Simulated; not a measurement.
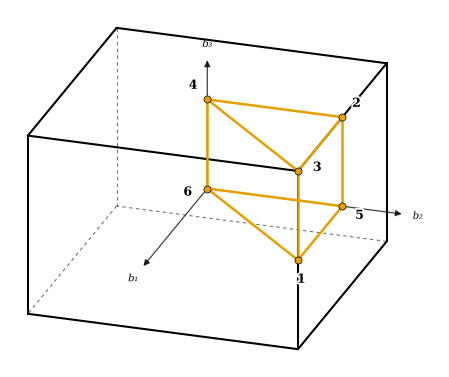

Crystal: FeSe, a calculation's input that goes back to an entry of the Crystallography Open Database (an earlier step may have relaxed or displaced it). The first Brillouin zone of a primitive tetragonal lattice (tP; extended symbol tP1) is drawn with its special points numbered. Symmetry computed with spglib at a tolerance of 0.002 Å; standard conventional cell.

a = 3.774 Å, b = 3.774 Å, c = 5.522 Å, α = 90.00°, β = 90.00°, γ = 90.00°.

Labels and path follow the convention of Hinuma et al. (2017), as computed by seekpath; the arrows show the directions of the reciprocal primitive vectors b₁, b₂, b₃, in which coordinates are given.

Q: Which special point is each number?

A:
| no. | label | coordinates |
| --- | --- | --- |
| 1 | M | (1/2, 1/2, 0) |
| 2 | R | (0, 1/2, 1/2) |
| 3 | A | (1/2, 1/2, 1/2) |
| 4 | Z | (0, 0, 1/2) |
| 5 | X | (0, 1/2, 0) |
| 6 | Γ | (0, 0, 0) |

Timing: the PBE single point behind this (4 atoms in its input) needed 81 s on 2 threads (processor not recorded). The program was a development build.
